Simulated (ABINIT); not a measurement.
**Run report: VO2, single-point calculation (part 1 of 2)**

VO2 (C2/m, 3 atoms in the cell), computed with Kohn-Sham DFT of a periodic cell, PBE, JTH PAW PBE v2.0, spin-polarised (ABINIT 10.8.3).

The structure derives from a Materials Project entry.

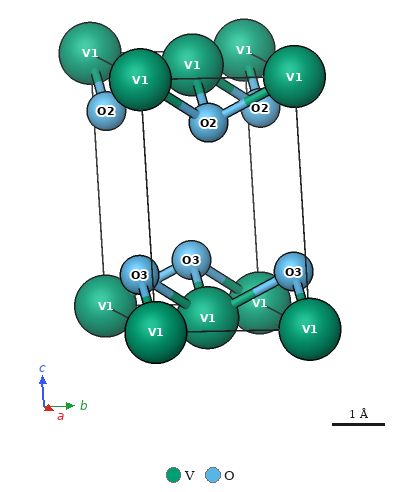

Fig. 1: The structure (ball-and-stick view of the cell 2 times as large as that of the calculation, set on its symmetry axes, seen slightly off an axis; atoms are numbered from 1 in the order of the input). An atom can appear more than once, as a periodic image. Near neighbours in the periodic cell (some may lie outside the picture): V has 6 O at 1.89 to 2.02 Å; O has 3 V at 1.89 to 2.02 Å.

The input:
```
# Pseudopotentials
pp_dirpath "./"
pseudos "V.GGA_PBE-JTH.xml, O.GGA_PBE-JTH.xml"

# Structure
structure "poscar:POSCAR"
natom 3
chkprim 0
chksymtnons 0
tolsym 1.0e-6

# Plane-wave basis
ecut 23.0
pawecutdg 45.0
pawxcdev 0

# k points
kptopt 1
ngkpt 10 10 6
nshiftk 1
shiftk 0.0 0.0 0.0

# Exchange and correlation
ixc 11

# Bands and occupations
nband 17
occopt 3
tsmear 0.05 eV

# Spin
nsppol 2
spinat
     0.0000000000     0.0000000000     2.0000000000
     0.0000000000     0.0000000000     0.0000000000
     0.0000000000     0.0000000000     0.0000000000

# SCF cycle
nstep 100
tolvrs 1.0e-9

# Output
iomode 3
prtwf 0
prtden 0
prteig 0
prtebands 0
enunit 1
```

File POSCAR:
```
VO2
1.0
    2.5120750000     -1.5335970000      0.0000000000
    2.5120750000      1.5335970000      0.0000000000
   -1.5529080000      0.0000000000      4.8032290000
V O
1 2
Direct
    0.0000000000      0.0000000000      0.0000000000  V
    0.2616710000      0.2616710000      0.7989200000  O
    0.7383290000      0.7383290000      0.2010800000  O
```

Command:
```bash
abinit run.abi > log 2>&1
```

The program's output:
```
.Version 10.8.3 of ABINIT
 Symmetries : space group C2/m (# 12); Bravais mC (1-face-center monocl.)
================================================================================
 Values of the parameters that define the memory need of the present run
     intxc =       0    ionmov =       0      iscf =      17    lmnmax =      18
     lnmax =       6     mgfft =      45  mpssoang =       3    mqgrid =    3001
     natom =       3  nloc_mem =       2    nspden =       2   nspinor =       1
    nsppol =       2      nsym =       4    n1xccc =       1    ntypat =       2
    occopt =       3   xclevel =       2
       mpw =        1333          nfft =       25920          nkpt =         172
 PAW method is used; the additional fine FFT grid is defined by:
   mgfftf=        60    nfftf =     77760
================================================================================
================================================================================

--------------------------------------------------------------------------------
------------- Echo of variables that govern the present computation ------------
--------------------------------------------------------------------------------
 -outvars: echo values of preprocessed input variables --------
            acell      1.0000000000E+00  1.0000000000E+00  1.0000000000E+00 Bohr
              amu      5.09415000E+01  1.59994000E+01
          chkprim           0
      chksymtnons           0
             ecut      2.30000000E+01 Hartree
           enunit           1
                       outvar_i_n : Printing only first  50 k-points.
              ixc          11
                       outvar_i_n : Printing only first  50 k-points.
         kptrlatt       10    0    0      0   10    0      0    0    6
          kptrlen      5.56184653E+01
            natom           3
            nband          17
            ngfft          24      24      45
          ngfftdg          36      36      60
             nkpt         172
           nspden           2
           nsppol           2
            nstep         100
             nsym           4
           ntypat           2
                       prtocc : prtvol=0, do not print more k-points.
                       1.000000  1.000000  1.000000  1.000000  1.000000  1.000000
                       1.000000  1.000000  1.000000  1.000000  1.000000  1.000000
                       1.000000  0.000000  0.000000  0.000000  0.000000
                       1.000000  1.000000  1.000000  1.000000  1.000000  1.000000
                       1.000000  1.000000  1.000000  1.000000  1.000000  1.000000
                       1.000000  0.000000  0.000000  0.000000  0.000000
                       1.000000  1.000000  1.000000  1.000000  1.000000  1.000000
                       1.000000  1.000000  1.000000  1.000000  1.000000  1.000000
                       1.000000  0.000000  0.000000  0.000000  0.000000
                       1.000000  1.000000  1.000000  1.000000  1.000000  1.000000
                       1.000000  1.000000  1.000000  1.000000  1.000000  1.000000
                       1.000000  0.000000  0.000000  0.000000  0.000000
                       1.000000  1.000000  1.000000  1.000000  1.000000  1.000000
                       1.000000  1.000000  1.000000  1.000000  1.000000  1.000000
                       1.000000  0.000000  0.000000  0.000000  0.000000
                       1.000000  1.000000  1.000000  1.000000  1.000000  1.000000
                       1.000000  1.000000  1.000000  1.000000  1.000000  1.000000
                       1.000000  0.000000  0.000000  0.000000  0.000000
                       1.000000  1.000000  1.000000  1.000000  1.000000  1.000000
                       1.000000  1.000000  1.000000  1.000000  1.000000  1.000000
                       1.000000  0.000000  0.000000  0.000000  0.000000
                       1.000000  1.000000  1.000000  1.000000  1.000000  1.000000
                       1.000000  1.000000  1.000000  1.000000  1.000000  1.000000
                       1.000000  0.000000  0.000000  0.000000  0.000000
                       1.000000  1.000000  1.000000  1.000000  1.000000  1.000000
                       1.000000  1.000000  1.000000  1.000000  1.000000  1.000000
                       1.000000  0.000000  0.000000  0.000000  0.000000
                       1.000000  1.000000  1.000000  1.000000  1.000000  1.000000
                       1.000000  1.000000  1.000000  1.000000  1.000000  1.000000
                       1.000000  0.000000  0.000000  0.000000  0.000000
                       1.000000  1.000000  1.000000  1.000000  1.000000  1.000000
                       1.000000  1.000000  1.000000  1.000000  1.000000  1.000000
                       1.000000  0.000000  0.000000  0.000000  0.000000
                       1.000000  1.000000  1.000000  1.000000  1.000000  1.000000
                       1.000000  1.000000  1.000000  1.000000  1.000000  1.000000
                       1.000000  0.000000  0.000000  0.000000  0.000000
                       1.000000  1.000000  1.000000  1.000000  1.000000  1.000000
                       1.000000  1.000000  1.000000  1.000000  1.000000  1.000000
                       1.000000  0.000000  0.000000  0.000000  0.000000
                       1.000000  1.000000  1.000000  1.000000  1.000000  1.000000
                       1.000000  1.000000  1.000000  1.000000  1.000000  1.000000
                       1.000000  0.000000  0.000000  0.000000  0.000000
                       1.000000  1.000000  1.000000  1.000000  1.000000  1.000000
                       1.000000  1.000000  1.000000  1.000000  1.000000  1.000000
                       1.000000  0.000000  0.000000  0.000000  0.000000
                       1.000000  1.000000  1.000000  1.000000  1.000000  1.000000
                       1.000000  1.000000  1.000000  1.000000  1.000000  1.000000
                       1.000000  0.000000  0.000000  0.000000  0.000000
                       1.000000  1.000000  1.000000  1.000000  1.000000  1.000000
                       1.000000  1.000000  1.000000  1.000000  1.000000  1.000000
                       1.000000  0.000000  0.000000  0.000000  0.000000
                       1.000000  1.000000  1.000000  1.000000  1.000000  1.000000
                       1.000000  1.000000  1.000000  1.000000  1.000000  1.000000
                       1.000000  0.000000  0.000000  0.000000  0.000000
                       1.000000  1.000000  1.000000  1.000000  1.000000  1.000000
                       1.000000  1.000000  1.000000  1.000000  1.000000  1.000000
                       1.000000  0.000000  0.000000  0.000000  0.000000
                       1.000000  1.000000  1.000000  1.000000  1.000000  1.000000
                       1.000000  1.000000  1.000000  1.000000  1.000000  1.000000
                       1.000000  0.000000  0.000000  0.000000  0.000000
                       1.000000  1.000000  1.000000  1.000000  1.000000  1.000000
                       1.000000  1.000000  1.000000  1.000000  1.000000  1.000000
                       1.000000  0.000000  0.000000  0.000000  0.000000
                       1.000000  1.000000  1.000000  1.000000  1.000000  1.000000
                       1.000000  1.000000  1.000000  1.000000  1.000000  1.000000
                       1.000000  0.000000  0.000000  0.000000  0.000000
                       1.000000  1.000000  1.000000  1.000000  1.000000  1.000000
                       1.000000  1.000000  1.000000  1.000000  1.000000  1.000000
                       1.000000  0.000000  0.000000  0.000000  0.000000
                       1.000000  1.000000  1.000000  1.000000  1.000000  1.000000
                       1.000000  1.000000  1.000000  1.000000  1.000000  1.000000
                       1.000000  0.000000  0.000000  0.000000  0.000000
                       1.000000  1.000000  1.000000  1.000000  1.000000  1.000000
                       1.000000  1.000000  1.000000  1.000000  1.000000  1.000000
                       1.000000  0.000000  0.000000  0.000000  0.000000
                       1.000000  1.000000  1.000000  1.000000  1.000000  1.000000
                       1.000000  1.000000  1.000000  1.000000  1.000000  1.000000
                       1.000000  0.000000  0.000000  0.000000  0.000000
                       1.000000  1.000000  1.000000  1.000000  1.000000  1.000000
                       1.000000  1.000000  1.000000  1.000000  1.000000  1.000000
                       1.000000  0.000000  0.000000  0.000000  0.000000
                       1.000000  1.000000  1.000000  1.000000  1.000000  1.000000
                       1.000000  1.000000  1.000000  1.000000  1.000000  1.000000
                       1.000000  0.000000  0.000000  0.000000  0.000000
                       1.000000  1.000000  1.000000  1.000000  1.000000  1.000000
                       1.000000  1.000000  1.000000  1.000000  1.000000  1.000000
                       1.000000  0.000000  0.000000  0.000000  0.000000
                       1.000000  1.000000  1.000000  1.000000  1.000000  1.000000
                       1.000000  1.000000  1.000000  1.000000  1.000000  1.000000
                       1.000000  0.000000  0.000000  0.000000  0.000000
                       1.000000  1.000000  1.000000  1.000000  1.000000  1.000000
                       1.000000  1.000000  1.000000  1.000000  1.000000  1.000000
                       1.000000  0.000000  0.000000  0.000000  0.000000
                       1.000000  1.000000  1.000000  1.000000  1.000000  1.000000
                       1.000000  1.000000  1.000000  1.000000  1.000000  1.000000
                       1.000000  0.000000  0.000000  0.000000  0.000000
                       1.000000  1.000000  1.000000  1.000000  1.000000  1.000000
                       1.000000  1.000000  1.000000  1.000000  1.000000  1.000000
                       1.000000  0.000000  0.000000  0.000000  0.000000
                       1.000000  1.000000  1.000000  1.000000  1.000000  1.000000
                       1.000000  1.000000  1.000000  1.000000  1.000000  1.000000
                       1.000000  0.000000  0.000000  0.000000  0.000000
                       1.000000  1.000000  1.000000  1.000000  1.000000  1.000000
                       1.000000  1.000000  1.000000  1.000000  1.000000  1.000000
                       1.000000  0.000000  0.000000  0.000000  0.000000
                       1.000000  1.000000  1.000000  1.000000  1.000000  1.000000
                       1.000000  1.000000  1.000000  1.000000  1.000000  1.000000
                       1.000000  0.000000  0.000000  0.000000  0.000000
                       1.000000  1.000000  1.000000  1.000000  1.000000  1.000000
                       1.000000  1.000000  1.000000  1.000000  1.000000  1.000000
                       1.000000  0.000000  0.000000  0.000000  0.000000
                       1.000000  1.000000  1.000000  1.000000  1.000000  1.000000
                       1.000000  1.000000  1.000000  1.000000  1.000000  1.000000
                       1.000000  0.000000  0.000000  0.000000  0.000000
                       1.000000  1.000000  1.000000  1.000000  1.000000  1.000000
                       1.000000  1.000000  1.000000  1.000000  1.000000  1.000000
                       1.000000  0.000000  0.000000  0.000000  0.000000
                       1.000000  1.000000  1.000000  1.000000  1.000000  1.000000
                       1.000000  1.000000  1.000000  1.000000  1.000000  1.000000
                       1.000000  0.000000  0.000000  0.000000  0.000000
                       1.000000  1.000000  1.000000  1.000000  1.000000  1.000000
                       1.000000  1.000000  1.000000  1.000000  1.000000  1.000000
                       1.000000  0.000000  0.000000  0.000000  0.000000
                       1.000000  1.000000  1.000000  1.000000  1.000000  1.000000
                       1.000000  1.000000  1.000000  1.000000  1.000000  1.000000
                       1.000000  0.000000  0.000000  0.000000  0.000000
                       1.000000  1.000000  1.000000  1.000000  1.000000  1.000000
                       1.000000  1.000000  1.000000  1.000000  1.000000  1.000000
                       1.000000  0.000000  0.000000  0.000000  0.000000
                       1.000000  1.000000  1.000000  1.000000  1.000000  1.000000
                       1.000000  1.000000  1.000000  1.000000  1.000000  1.000000
                       1.000000  0.000000  0.000000  0.000000  0.000000
                       1.000000  1.000000  1.000000  1.000000  1.000000  1.000000
                       1.000000  1.000000  1.000000  1.000000  1.000000  1.000000
                       1.000000  0.000000  0.000000  0.000000  0.000000
                       1.000000  1.000000  1.000000  1.000000  1.000000  1.000000
                       1.000000  1.000000  1.000000  1.000000  1.000000  1.000000
                       1.000000  0.000000  0.000000  0.000000  0.000000
                       1.000000  1.000000  1.000000  1.000000  1.000000  1.000000
                       1.000000  1.000000  1.000000  1.000000  1.000000  1.000000
                       1.000000  0.000000  0.000000  0.000000  0.000000
                       1.000000  1.000000  1.000000  1.000000  1.000000  1.000000
                       1.000000  1.000000  1.000000  1.000000  1.000000  1.000000
                       1.000000  0.000000  0.000000  0.000000  0.000000
                       1.000000  1.000000  1.000000  1.000000  1.000000  1.000000
                       1.000000  1.000000  1.000000  1.000000  1.000000  1.000000
                       1.000000  0.000000  0.000000  0.000000  0.000000
                       1.000000  1.000000  1.000000  1.000000  1.000000  1.000000
                       1.000000  1.000000  1.000000  1.000000  1.000000  1.000000
                       1.000000  0.000000  0.000000  0.000000  0.000000
                       prtocc : prtvol=0, do not print more k-points.
           occopt           3
        pawecutdg      4.50000000E+01 Hartree
         pawxcdev           0
           prtden           0
        prtebands           0
           prteig           0
            prtwf           0
            rprim      4.7471337577E+00 -2.8980783175E+00  0.0000000000E+00
                       4.7471337577E+00  2.8980783175E+00  0.0000000000E+00
                      -2.9345708187E+00  0.0000000000E+00  9.0767873300E+00
          spgroup          12
           spinat      0.0000000000E+00  0.0000000000E+00  2.0000000000E+00
                       0.0000000000E+00  0.0000000000E+00  0.0000000000E+00
                       0.0000000000E+00  0.0000000000E+00  0.0000000000E+00
           tolsym      1.00000000E-06
           tolvrs      1.00000000E-09
           tsmear      1.83746611E-03 Hartree
            typat      1  2  2
           useylm           1
                       outvars : Printing only first  50 k-points.
```
